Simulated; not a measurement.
Run report: W15Se28, geometry relaxation (part 1 of 5)

W15Se28 (defect cell, 43 atoms in the cell), computed with DFT PBE+D3(BJ), scalar-relativistic, plane waves, PAW, no spin polarisation.

The structure derives from a Materials Project entry. It belongs to a series of runs on one base structure; here: W interstitial, charge +0, atoms relaxed at the host's cell.

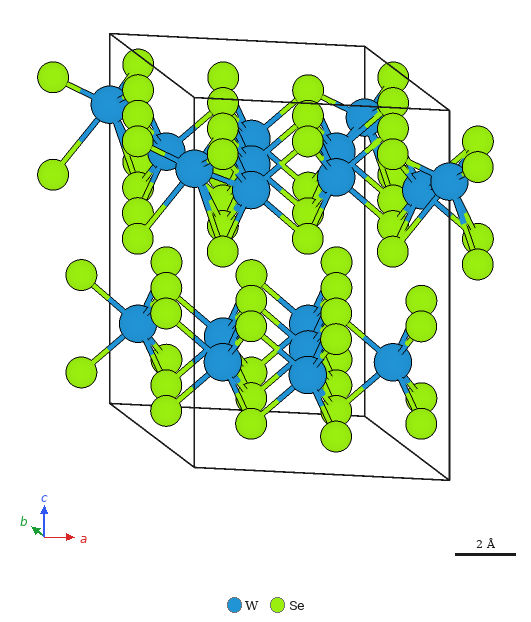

The input geometry (ball-and-stick view of the cell of the calculation, seen slightly off an axis; bonded neighbours outside the cell are drawn too). An atom can appear more than once, as a periodic image.

Input
```yaml
crystal:
  lattice:
    - [6.558081161, 5.6794648854, 0.0]
    - [1.6395202902, -8.5191973282, 0.0]
    - [0.0, 0.0, -12.7928249833]
  atoms:
    - { symbol: W, position: [0.5238095238, 0.9047619048, 0.7499840646] }
    - { symbol: W, position: [0.380952381, 0.4761904762, 0.7499840646] }
    - { symbol: W, position: [0.2380952381, 0.0476190476, 0.7499840646] }
    - { symbol: W, position: [0.8095238095, 0.7619047619, 0.7499840646] }
    - { symbol: W, position: [0.6666666667, 0.3333333333, 0.7499840646] }
    - { symbol: W, position: [0.0952380952, 0.619047619, 0.7499840646] }
    - { symbol: W, position: [0.9523809524, 0.1904761905, 0.7499840646] }
    - { symbol: W, position: [0.3333333333, 0.6666666667, 0.2500159354] }
    - { symbol: W, position: [0.1904761905, 0.2380952381, 0.2500159354] }
    - { symbol: W, position: [0.0476190476, 0.8095238095, 0.2500159354] }
    - { symbol: W, position: [0.619047619, 0.5238095238, 0.2500159354] }
    - { symbol: W, position: [0.4761904762, 0.0952380952, 0.2500159354] }
    - { symbol: W, position: [0.9047619048, 0.380952381, 0.2500159354] }
    - { symbol: W, position: [0.7619047619, 0.9523809524, 0.2500159354] }
    - { symbol: Se, position: [0.3333333333, 0.6666666667, 0.6183241676] }
    - { symbol: Se, position: [0.1904761905, 0.2380952381, 0.6183241676] }
    - { symbol: Se, position: [0.0476190476, 0.8095238095, 0.6183241676] }
    - { symbol: Se, position: [0.619047619, 0.5238095238, 0.6183241676] }
    - { symbol: Se, position: [0.4761904762, 0.0952380952, 0.6183241676] }
    - { symbol: Se, position: [0.9047619048, 0.380952381, 0.6183241676] }
    - { symbol: Se, position: [0.7619047619, 0.9523809524, 0.6183241676] }
    - { symbol: Se, position: [0.5238095238, 0.9047619048, 0.1183564734] }
    - { symbol: Se, position: [0.380952381, 0.4761904762, 0.1183564734] }
    - { symbol: Se, position: [0.2380952381, 0.0476190476, 0.1183564734] }
    - { symbol: Se, position: [0.8095238095, 0.7619047619, 0.1183564734] }
    - { symbol: Se, position: [0.6666666667, 0.3333333333, 0.1183564734] }
    - { symbol: Se, position: [0.0952380952, 0.619047619, 0.1183564734] }
    - { symbol: Se, position: [0.9523809524, 0.1904761905, 0.1183564734] }
    - { symbol: Se, position: [0.3333333333, 0.6666666667, 0.8816435266] }
    - { symbol: Se, position: [0.1904761905, 0.2380952381, 0.8816435266] }
    - { symbol: Se, position: [0.0476190476, 0.8095238095, 0.8816435266] }
    - { symbol: Se, position: [0.619047619, 0.5238095238, 0.8816435266] }
    - { symbol: Se, position: [0.4761904762, 0.0952380952, 0.8816435266] }
    - { symbol: Se, position: [0.9047619048, 0.380952381, 0.8816435266] }
    - { symbol: Se, position: [0.7619047619, 0.9523809524, 0.8816435266] }
    - { symbol: Se, position: [0.5238095238, 0.9047619048, 0.3816758324] }
    - { symbol: Se, position: [0.380952381, 0.4761904762, 0.3816758324] }
    - { symbol: Se, position: [0.2380952381, 0.0476190476, 0.3816758324] }
    - { symbol: Se, position: [0.8095238095, 0.7619047619, 0.3816758324] }
    - { symbol: Se, position: [0.6666666667, 0.3333333333, 0.3816758324] }
    - { symbol: Se, position: [0.0952380952, 0.619047619, 0.3816758324] }
    - { symbol: Se, position: [0.9523809524, 0.1904761905, 0.3816758324] }
    - { symbol: W, position: [0.0, 0.0, 0.8076923077] }
  host:
    lattice:
      - [3.2790405805, 0.0, 0.0]
      - [-1.6395202902, 2.8397324427, 0.0]
      - [0.0, 0.0, 12.7928249833]
    atoms:
      - { symbol: W, position: [0.6666666667, 0.3333333333, 0.2500159354] }
      - { symbol: W, position: [0.3333333333, 0.6666666667, 0.7499840646] }
      - { symbol: Se, position: [0.3333333333, 0.6666666667, 0.3816758324] }
      - { symbol: Se, position: [0.6666666667, 0.3333333333, 0.8816435266] }
      - { symbol: Se, position: [0.3333333333, 0.6666666667, 0.1183564734] }
      - { symbol: Se, position: [0.6666666667, 0.3333333333, 0.6183241676] }
basis:
  ecutwfc: 420
  xc_grid: 2
kpoints:
  mp_grid: { grid: [2, 2, 2], shift: [0.0, 0.0, 0.0] }
hamiltonian:
  xc: pbe
  dispersion: d3bj
scf:
  occupations: { method: gaussian, width: 0.01 }
output:
  forces: true
  stress: false
  eigenvalues: true
  charged_corrections:
    defect_position: [0.0, 0.0, 0.80769231]
    epsilon: [[15.7569, 0.0, 0.0], [0.0, 15.7569, 0.0], [0.0, 0.0, 8.2207]]
  write_density: true
  write_potential: true
  elf: true
  volumetric_format: npy
relax:
  adjacent_minimum: "off"
  f_tol: 0.025
  max_steps: 45
```

Run as:
```bash
dft run input.yaml --threads 4 --pin off --max-ram 10240MiB --backend cpu --events-out ev --progress --plain --runs-dir out
```

Log
```
Engine: dft, x86_64-unknown-linux-gnu
Pseudopotentials: kind: paw
Pseudopotential: W, paw, valence charge 14, recommended cutoff 420 eV (normal), W.paw
Pseudopotential: Se, paw, valence charge 16, recommended cutoff 420 eV (normal), Se.paw
Functional definition: PBE
  parameter kappa = 0.804
  parameter beta = 0.06672455060314922
  exchange = pbe_x(kappa = kappa, mu = beta*pi^2/3)
  correlation = pbe_c(beta = beta)
Crystal: 43 atoms, lattice volume = 833.851 Å³
Basis set: ecut = 420 eV, 16321 PW (Γ), exchange–correlation on 120×120×180 points (8 copies of the dense FFT grid, shifted against one another)
Bands: 395, of which v1, the nominal top of the filled ones, is band 329 counted from 1 (328 counted from 0)
Symmetry: 3 space group operations
Space group: P3 (ITA 143), of the structure as read, at distance tolerance 9.4e-5 Å
k-points: 4 of 8
Non-local potential: W, projectors of the file, l = 0: 3, l = 1: 2, l = 2: 2, l = 3: 1
Non-local potential: Se, projectors of the file, l = 0: 2, l = 1: 2, l = 2: 3, l = 3: 1
PAW form: soft (Blöchl's): semilocal exchange-correlation on the pseudo side does not see the compensation charge
PAW one-centre angular grid: W, 590 points (default); XC on 64 Gauss nodes
PAW one-centre angular grid: Se, 590 points (default); XC on 64 Gauss nodes
Initial density: superposition of atomic densities (neutral atoms: chi_scale 0, normalization atom), corrected by the library's trained network
Initial wavefunctions: pseudopotential atomic-orbital guess
Functional: x = pbe(κ = 0.804, μ = 0.2195149727645171), c = pbe(β = 0.06672455060314922)
SCF iter   1: F=—  HF=-308925.570570 eV  |F-HF|=—  |Δ(HF+E_count)|=         —  Δρ=9.31e-3  dr2=1.07e0  ethr=1.77e-3  ⟨swp⟩=6.0  Hψ=5197  notcnv=0  defer=135
preconditioner: auto → Resta (q_TF=auto, 2.623 Å⁻¹)  ε∞=6.5  [insulator: Δε(μ)=0.065 eV  Ē_g=8.842 eV  σ=0.010 eV  W_gap=1.00  n_scr=262 (ndim 8)  ℏωp=20.7 eV  f_vac=0.033  D(μ)=0.00/eV (n_scr^D=0)  ε∞_Penn≈6.5]
SCF iter   2: F=—  HF=-308925.492380 eV  |F-HF|=—  |Δ(HF+E_count)|=   7.82e-2  Δρ=5.30e-3  dr2=2.72e-1  ethr=1.62e-4  ⟨swp⟩=2.0  Hψ=2538  notcnv=0  defer=235
preconditioner: auto → LDOS  [metal: Δε(μ)=0.009 eV  Ē_g=8.837 eV  σ=0.010 eV  W_gap=0.47  n_scr=262 (ndim 8)  ℏωp=20.7 eV  f_vac=0.032  D(μ)=31.56/eV (n_scr^D=262)  β→1.0]
SCF iter   3: F=—  HF=-308925.481885 eV  |F-HF|=—  |Δ(HF+E_count)|=   1.05e-2  Δρ=2.00e-3  dr2=4.46e-2  ethr=4.13e-5  ⟨swp⟩=2.8  Hψ=2696  notcnv=0  defer=235
SCF iter   4: F=—  HF=-308925.479617 eV  |F-HF|=—  |Δ(HF+E_count)|=   2.27e-3  Δρ=9.59e-4  dr2=2.13e-2  ethr=6.77e-6  ⟨swp⟩=3.0  Hψ=2699  notcnv=0  defer=235
SCF iter   5: F=—  HF=-308925.477922 eV  |F-HF|=—  |Δ(HF+E_count)|=   1.69e-3  Δρ=3.99e-4  dr2=4.92e-3  ethr=3.23e-6  ⟨swp⟩=2.0  Hψ=1960  notcnv=0  defer=235
SCF iter   6: F=—  HF=-308925.478112 eV  |F-HF|=—  |Δ(HF+E_count)|=   1.90e-4  Δρ=2.00e-4  dr2=9.27e-4  ethr=7.47e-7  ⟨swp⟩=2.0  Hψ=1820  notcnv=0  defer=235
SCF iter   7: F=—  HF=-308925.478048 eV  |F-HF|=—  |Δ(HF+E_count)|=   6.35e-5  Δρ=1.18e-4  dr2=3.68e-4  ethr=1.41e-7  ⟨swp⟩=2.0  Hψ=1731  notcnv=0  defer=235
SCF iter   8: F=—  HF=-308925.478006 eV  |F-HF|=—  |Δ(HF+E_count)|=   4.24e-5  Δρ=7.94e-5  dr2=1.57e-4  ethr=5.59e-8  ⟨swp⟩=2.0  Hψ=1771  notcnv=0  defer=235
SCF iter   9: F=—  HF=-308925.477990 eV  |F-HF|=—  |Δ(HF+E_count)|=   1.53e-5  Δρ=5.23e-5  dr2=4.57e-5  ethr=2.38e-8  ⟨swp⟩=2.0  Hψ=1721  notcnv=0  defer=235
SCF iter  10: F=—  HF=-308925.477989 eV  |F-HF|=—  |Δ(HF+E_count)|=   1.79e-6  Δρ=3.76e-5  dr2=2.39e-5  ethr=2.37e-9  ⟨swp⟩=16.2  Hψ=15856  notcnv=0
SCF iter  11: F=-308925.477978 eV  HF=-308925.477987 eV  |F-HF|=8.65e-6  |Δ(HF+E_count)|=   1.70e-6  Δρ=2.61e-5  dr2=9.94e-6  ethr=2.37e-9  ⟨swp⟩=11.0  Hψ=12949  notcnv=0
SCF 1 converged in 11 iterations: F = -308925.477978 eV  dr2 = 9.94e-6
  greatest PAW one-centre occupation: 1.000 electrons in one spin orbital (limit 2), on the Se atom at site 29 (counted from 0), in its partial waves of l = 2
relax step   1: F+E_penalty+E_count = -308925.47797820 eV  Δ(F+E_penalty+E_count) = +0.000e0 eV  max|allowed force component| = 1.787e1 eV/Å  Δτ_max = 0.0000 Å  (11 SCF iters, dr2 threshold 1.56e-5 eV, accepted)
Initial density: handed on by an earlier stage of this run
Initial wavefunctions: those handed on with the density
iter 1 solved again at ethr=1.17e-3 eV; its pass at ethr=3.10e-3 eV (dr2=7.70e0 eV) is discarded
SCF iter   1: F=—  HF=-308937.019372 eV  |F-HF|=—  |Δ(HF+E_count)|=         —  Δρ=1.63e-2  dr2=7.74e0  ethr=1.17e-3  ⟨swp⟩=1.0  Hψ=5772  notcnv=0  defer=66
preconditioner: auto → LDOS  [insulator: Δε(μ)=0.035 eV  Ē_g=8.775 eV  σ=0.010 eV  W_gap=0.67  n_scr=262 (ndim 8)  ℏωp=20.7 eV  f_vac=0.028  D(μ)=38.58/eV (n_scr^D=310)  ε∞_Penn≈6.5  β→1.0]
SCF iter   2: F=—  HF=-308936.623369 eV  |F-HF|=—  |Δ(HF+E_count)|=   3.96e-1  Δρ=1.34e-2  dr2=1.99e0  ethr=1.17e-3  ⟨swp⟩=2.5  Hψ=2623  notcnv=0  defer=66
preconditioner: auto → Resta (q_TF=auto, 2.623 Å⁻¹)  ε∞=6.5  [insulator: Δε(μ)=0.076 eV  Ē_g=8.768 eV  σ=0.010 eV  W_gap=1.00  n_scr=262 (ndim 8)  ℏωp=20.7 eV  f_vac=0.028  D(μ)=0.00/eV (n_scr^D=0)  ε∞_Penn≈6.5  β→0.5]
SCF iter   3: F=—  HF=-308936.228723 eV  |F-HF|=—  |Δ(HF+E_count)|=   3.95e-1  Δρ=6.00e-3  dr2=4.26e-1  ethr=3.03e-4  ⟨swp⟩=3.0  Hψ=3112  notcnv=0  defer=243
SCF iter   4: F=—  HF=-308936.164792 eV  |F-HF|=—  |Δ(HF+E_count)|=   6.39e-2  Δρ=1.97e-3  dr2=6.33e-2  ethr=6.47e-5  ⟨swp⟩=3.0  Hψ=2639  notcnv=0  defer=243
SCF iter   5: F=—  HF=-308936.158401 eV  |F-HF|=—  |Δ(HF+E_count)|=   6.39e-3  Δρ=9.22e-4  dr2=8.21e-3  ethr=9.63e-6  ⟨swp⟩=2.0  Hψ=1778  notcnv=0  defer=243
SCF iter   6: F=—  HF=-308936.157445 eV  |F-HF|=—  |Δ(HF+E_count)|=   9.57e-4  Δρ=2.84e-4  dr2=1.36e-3  ethr=1.25e-6  ⟨swp⟩=2.0  Hψ=1886  notcnv=0  defer=243
SCF iter   7: F=—  HF=-308936.157334 eV  |F-HF|=—  |Δ(HF+E_count)|=   1.11e-4  Δρ=1.38e-4  dr2=2.98e-4  ethr=2.06e-7  ⟨swp⟩=2.0  Hψ=2594  notcnv=0  defer=243
SCF iter   8: F=-308936.157279 eV  HF=-308936.157330 eV  |F-HF|=5.05e-5  |Δ(HF+E_count)|=   4.32e-6  Δρ=6.79e-5  dr2=8.72e-5  ethr=1.52e-8  ⟨swp⟩=15.5  Hψ=14352  notcnv=0
SCF 2 converged in 8 iterations: F = -308936.157279 eV  dr2 = 8.72e-5
relax step   2: F+E_penalty+E_count = -308936.15727904 eV  Δ(F+E_penalty+E_count) = -1.068e1 eV  max|allowed force component| = 4.964e0 eV/Å  Δτ_max = 0.1980 Å  (8 SCF iters, dr2 threshold 1.00e-4 eV, accepted)
[... from here on the SCF iterations and repeated set-up lines of each step are left out, up to the last step ...]
SCF 3 converged in 10 iterations: F = -308939.824276 eV  dr2 = 7.20e-5
relax step   3: F+E_penalty+E_count = -308939.82427572 eV  Δ(F+E_penalty+E_count) = -3.667e0 eV  max|allowed force component| = 3.034e0 eV/Å  Δτ_max = 0.1992 Å  (10 SCF iters, dr2 threshold 1.00e-4 eV, accepted)
SCF 4 converged in 9 iterations: F = -308940.741349 eV  dr2 = 7.89e-5
relax step   4: F+E_penalty+E_count = -308940.74134920 eV  Δ(F+E_penalty+E_count) = -9.171e-1 eV  max|allowed force component| = 2.956e0 eV/Å  Δτ_max = 0.1948 Å  (9 SCF iters, dr2 threshold 1.00e-4 eV, accepted)
SCF 5 converged in 7 iterations: F = -308941.317304 eV  dr2 = 3.41e-5
relax step   5: F+E_penalty+E_count = -308941.31730376 eV  Δ(F+E_penalty+E_count) = -5.760e-1 eV  max|allowed force component| = 1.487e0 eV/Å  Δτ_max = 0.1953 Å  (7 SCF iters, dr2 threshold 1.00e-4 eV, accepted)
SCF 6 converged in 7 iterations: F = -308941.669934 eV  dr2 = 8.42e-5
relax step   6: F+E_penalty+E_count = -308941.66993396 eV  Δ(F+E_penalty+E_count) = -3.526e-1 eV  max|allowed force component| = 4.252e-1 eV/Å  Δτ_max = 0.1949 Å  (7 SCF iters, dr2 threshold 1.00e-4 eV, accepted)
SCF 7 converged in 7 iterations: F = -308941.686302 eV  dr2 = 3.67e-6
relax step   7: F+E_penalty+E_count = -308941.68630209 eV  Δ(F+E_penalty+E_count) = -1.637e-2 eV  max|allowed force component| = 4.331e-1 eV/Å  Δτ_max = 0.1122 Å  (7 SCF iters, dr2 threshold 1.48e-5 eV, accepted)
SCF 8 converged in 13 iterations: F = -308941.743818 eV  dr2 = 1.49e-5
relax step   8: F+E_penalty+E_count = -308941.74381826 eV  Δ(F+E_penalty+E_count) = -5.752e-2 eV  max|allowed force component| = 2.346e-1 eV/Å  Δτ_max = 0.0856 Å  (13 SCF iters, dr2 threshold 1.53e-5 eV, accepted)
SCF 9 converged in 10 iterations: F = -308941.863515 eV  dr2 = 7.33e-6
relax step   9: F+E_penalty+E_count = -308941.86351527 eV  Δ(F+E_penalty+E_count) = -1.197e-1 eV  max|allowed force component| = 1.167e0 eV/Å  Δτ_max = 0.1081 Å  (10 SCF iters, dr2 threshold 1.61e-5 eV, accepted)
SCF 10 converged in 8 iterations: F = -308942.043988 eV  dr2 = 1.75e-5
relax step  10: F+E_penalty+E_count = -308942.04398834 eV  Δ(F+E_penalty+E_count) = -1.805e-1 eV  max|allowed force component| = 7.108e-1 eV/Å  Δτ_max = 0.1224 Å  (8 SCF iters, dr2 threshold 1.00e-4 eV, accepted)
SCF 11 converged in 9 iterations: F = -308942.138937 eV  dr2 = 3.15e-5
relax step  11: F+E_penalty+E_count = -308942.13893650 eV  Δ(F+E_penalty+E_count) = -9.495e-2 eV  max|allowed force component| = 5.577e-1 eV/Å  Δτ_max = 0.1605 Å  (9 SCF iters, dr2 threshold 1.00e-4 eV, accepted)
SCF 12 converged in 10 iterations: F = -308942.174502 eV  dr2 = 2.46e-5
relax step  12: F+E_penalty+E_count = -308942.17450236 eV  Δ(F+E_penalty+E_count) = -3.557e-2 eV  max|allowed force component| = 3.218e-1 eV/Å  Δτ_max = 0.0742 Å  (10 SCF iters, dr2 threshold 1.00e-4 eV, accepted)
SCF 13 converged in 8 iterations: F = -308942.192345 eV  dr2 = 9.36e-6
relax step  13: F+E_penalty+E_count = -308942.19234534 eV  Δ(F+E_penalty+E_count) = -1.784e-2 eV  max|allowed force component| = 2.458e-1 eV/Å  Δτ_max = 0.0753 Å  (8 SCF iters, dr2 threshold 3.45e-5 eV, accepted)
SCF 14 converged in 7 iterations: F = -308942.229767 eV  dr2 = 5.97e-6
relax step  14: F+E_penalty+E_count = -308942.22976652 eV  Δ(F+E_penalty+E_count) = -3.742e-2 eV  max|allowed force component| = 3.085e-1 eV/Å  Δτ_max = 0.1118 Å  (7 SCF iters, dr2 threshold 2.01e-5 eV, accepted)
SCF 15 converged in 7 iterations: F = -308942.296883 eV  dr2 = 1.48e-5
relax step  15: F+E_penalty+E_count = -308942.29688287 eV  Δ(F+E_penalty+E_count) = -6.712e-2 eV  max|allowed force component| = 7.072e-1 eV/Å  Δτ_max = 0.1952 Å  (7 SCF iters, dr2 threshold 5.56e-5 eV, accepted)
SCF 16 converged in 5 iterations: F = -308942.346850 eV  dr2 = 9.76e-5
relax step  16: F+E_penalty+E_count = -308942.34684962 eV  Δ(F+E_penalty+E_count) = -4.997e-2 eV  max|allowed force component| = 5.514e-1 eV/Å  Δτ_max = 0.0477 Å  (5 SCF iters, dr2 threshold 1.00e-4 eV, accepted)
SCF 17 converged in 8 iterations: F = -308942.194170 eV  dr2 = 2.06e-5
relax step  17: F+E_penalty+E_count = -308942.19416992 eV  Δ(F+E_penalty+E_count) = +1.527e-1 eV  max|allowed force component| = 1.421e0 eV/Å  Δτ_max = 0.2000 Å  (8 SCF iters, dr2 threshold 1.00e-4 eV, rejected (line search))
SCF 18 converged in 11 iterations: F = -308942.421859 eV  dr2 = 8.92e-8
relax step  18: F+E_penalty+E_count = -308942.42185925 eV  Δ(F+E_penalty+E_count) = -7.501e-2 eV  max|allowed force component| = 1.355e-1 eV/Å  Δτ_max = 0.1000 Å  (11 SCF iters, accepted)
SCF 19 converged in 8 iterations: F = -308942.440629 eV  dr2 = 9.15e-7
relax step  19: F+E_penalty+E_count = -308942.44062910 eV  Δ(F+E_penalty+E_count) = -1.877e-2 eV  max|allowed force component| = 7.796e-2 eV/Å  Δτ_max = 0.0667 Å  (8 SCF iters, dr2 threshold 1.15e-6 eV, accepted)
SCF iter   1: F=—  HF=-308942.445578 eV  |F-HF|=—  |Δ(HF+E_count)|=         —  Δρ=9.43e-4  dr2=1.22e-2  ethr=6.59e-6  ⟨swp⟩=3.0  Hψ=2416  notcnv=0  defer=241
preconditioner: auto → Resta (q_TF=auto, 2.623 Å⁻¹)  ε∞=6.7  [insulator: Δε(μ)=0.098 eV  Ē_g=8.627 eV  σ=0.010 eV  W_gap=1.00  n_scr=262 (ndim 8)  ℏωp=20.7 eV  f_vac=0.026  D(μ)=0.00/eV (n_scr^D=0)  ε∞_Penn≈6.7]
SCF iter   2: F=—  HF=-308942.444919 eV  |F-HF|=—  |Δ(HF+E_count)|=   6.58e-4  Δρ=5.74e-4  dr2=5.80e-3  ethr=1.86e-6  ⟨swp⟩=2.0  Hψ=1841  notcnv=0  defer=241
SCF iter   3: F=—  HF=-308942.444525 eV  |F-HF|=—  |Δ(HF+E_count)|=   3.95e-4  Δρ=3.54e-4  dr2=1.33e-3  ethr=8.81e-7  ⟨swp⟩=2.0  Hψ=1749  notcnv=0  defer=241
SCF iter   4: F=—  HF=-308942.444433 eV  |F-HF|=—  |Δ(HF+E_count)|=   9.19e-5  Δρ=1.58e-4  dr2=2.90e-4  ethr=2.02e-7  ⟨swp⟩=2.0  Hψ=1652  notcnv=0  defer=241
SCF iter   5: F=—  HF=-308942.444417 eV  |F-HF|=—  |Δ(HF+E_count)|=   1.57e-5  Δρ=4.46e-5  dr2=2.09e-5  ethr=4.41e-8  ⟨swp⟩=2.0  Hψ=1702  notcnv=0  defer=241
SCF iter   6: F=—  HF=-308942.444909 eV  |F-HF|=—  |Δ(HF+E_count)|=   4.92e-4  Δρ=1.90e-5  dr2=5.52e-6  ethr=3.17e-9  ⟨swp⟩=2.0  Hψ=1736  notcnv=0  defer=241
SCF iter   7: F=—  HF=-308942.444909 eV  |F-HF|=—  |Δ(HF+E_count)|=   3.59e-7  Δρ=6.16e-6  dr2=5.53e-7  ethr=8.39e-10  ⟨swp⟩=2.0  Hψ=1708  notcnv=0  defer=241
SCF iter   8: F=—  HF=-308942.444909 eV  |F-HF|=—  |Δ(HF+E_count)|=   2.49e-7  Δρ=3.74e-6  dr2=3.10e-7  ethr=8.41e-11  ⟨swp⟩=2.0  Hψ=2107  notcnv=0  defer=241
SCF iter   9: F=-308942.444909 eV  HF=-308942.444909 eV  |F-HF|=4.78e-8  |Δ(HF+E_count)|=   7.30e-8  Δρ=1.82e-6  dr2=7.85e-8  ethr=1.52e-11  ⟨swp⟩=12.5  Hψ=10953  notcnv=0
SCF 20 converged in 9 iterations: F = -308942.444909 eV  dr2 = 7.85e-8
relax step  20: F+E_penalty+E_count = -308942.44490928 eV  Δ(F+E_penalty+E_count) = -4.280e-3 eV  max|allowed force component| = 2.475e-2 eV/Å  Δτ_max = 0.0153 Å  (9 SCF iters, accepted)
```

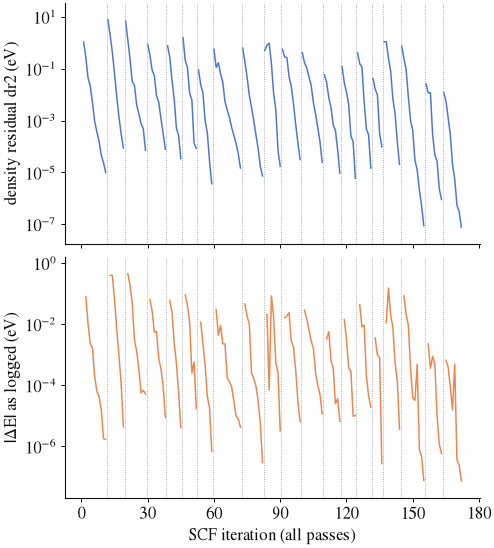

Convergence of the self-consistent field: density residual dr2 and size of the energy change against the SCF iteration. The dotted lines part the SCF passes of the relaxation: geometry steps, rejected trials and re-solves on a re-selected basis. The 20 passes take 5 to 13 iterations each, 172 in all.

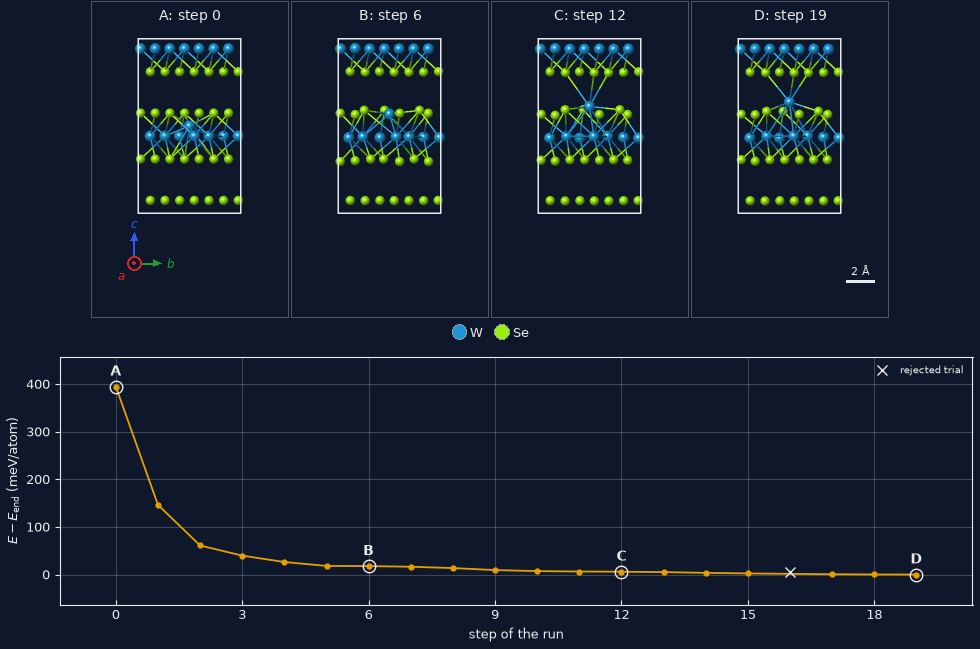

Frames of the relaxation (ball-and-stick view of the cell of the calculation (origin shifted), along the a axis) above the curves, on which the letters mark them (the first geometry is step 0 here and step 1 in the log).

Timing: the PBE+D3(BJ) relaxation behind this (43 atoms in its input) took 11 min on 4 threads of AMD EPYC 7B13 (Zen 3), with a peak memory of 5.4 GiB. The machine was shared, and the program was a development build.
